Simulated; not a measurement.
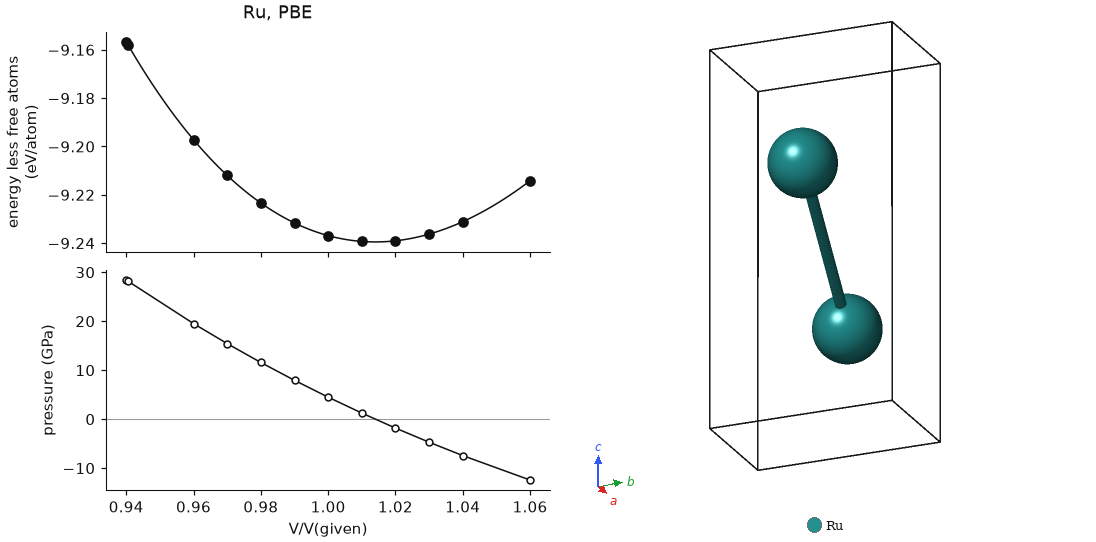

How it was computed, with an electronic-structure code: periodic Kohn-Sham DFT of a crystal at fixed atoms, scaled to the stated factor times the given cell; pressure positive in compression, energy less spherical unpolarised free atoms. Level: PBE.

- method: all-electron LAPW
- relativity: scalar
- k mesh: 14×14×8
- occupations: Fermi–Dirac
- smearing width: 0.03 eV
- basis error target: 0.5 (meV/atom)
- nucleus: Gaussian

Cell as given: a = 2.706 Å, b = 2.706 Å, c = 4.282 Å, α = 90.00°, β = 90.00°, γ = 120.00°; 2 atoms.

Energy less free atoms and pressure against V/V(given) for Ru, space group P6_3/mmc (No. 194). The conventional cell is drawn beside the plot.

V(given) is 13.57 Å³/atom.

A third-order Birch–Murnaghan fit gives V0 = 13.76 Å³/atom, B0 = 312 GPa and B′ = 4.9. The energy less free atoms is −9.1567 eV/atom at V/V(given) 0.9400 and −9.2142 eV/atom at 1.0600; the lowest computed point is at V/V(given) 1.0100 (−9.2393 eV/atom). The pressure falls from 28.4 GPa at V/V(given) 0.9400 to −12.4 GPa at 1.0600, and changes sign near 1.014.

Caveats: the atomic fractions, and in a volume scan the shape, are frozen while scaling, which makes layered, chain and framework solids too stiff.

Cost: 12 timed runs behind this (inputs of 2 atoms) took 32 to 53 s of wall time each (median 44 s), on one thread of Arm Neoverse V2. Launch command: `dft run input.yaml --threads 1 --pin off --max-ram 3072MiB --backend cpu --events-out ev --progress --plain --runs-dir out`. The hosts were shared, so the times are rough. The program was a development build.
